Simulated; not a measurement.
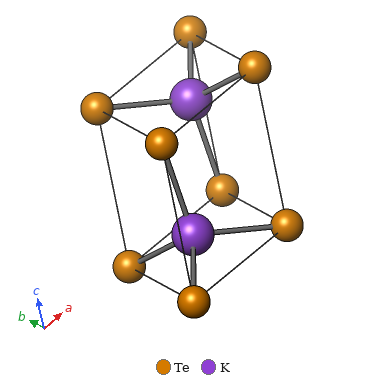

System: K₂Te, space group Fm-3m (No. 225). The picture shows the cell.

The given structure:
```xyz
3
Lattice="0.0000 4.0760 4.0760 4.0760 0.0000 4.0760 4.0760 4.0760 0.0000" Properties=species:S:1:pos:R:3 pbc="T T T"
Te    0.0000    0.0000    0.0000
K     6.1140    6.1140    6.1140
K     2.0380    2.0380    2.0380
```

Calculation: Born effective charges by linear response at the zone centre, in units of the proton charge, Cartesian axes of the given cell; plane-wave DFT, no spin polarisation. Level: PBE.

k mesh 6×6×6; occupations fixed; potentials built-in PAW; wave cutoff 420 eV; density cutoff 1680 eV; program settings xc grid level 2, xc grid task dfpt_response.

Predict the mean Born effective charge of each atom. The cases: Te; K 1; K 2.

The largest in size is that of Te, −1.92 e, and the charges add up to 0.00 e. The charges are isotropic.

| atom | mean Born effective charge (e) |
| --- | --- |
| Te | −1.924 |
| K 1 | 0.962 |
| K 2 | 0.962 |

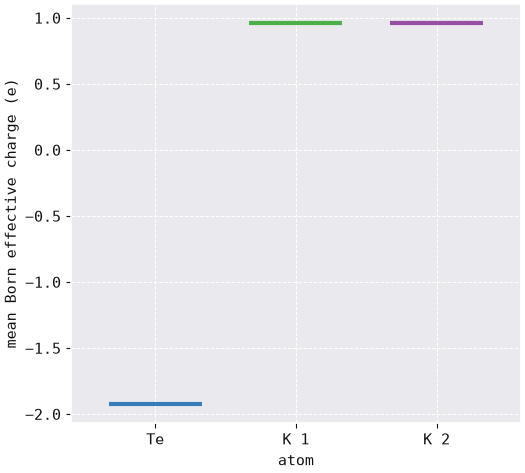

Caveats: spin-orbit coupling left out, heavy elements.

Time and hardware: the PBE phonon run behind this took 53 s on 2 threads of Arm Neoverse V2, with a peak memory of 0.85 GiB. Launch command: `dft run input.yaml --threads 2 --pin off --max-ram 5632MiB --backend cpu --events-out ev --progress --plain --runs-dir out`. The host was shared, so the time is rough. The program was a development build.
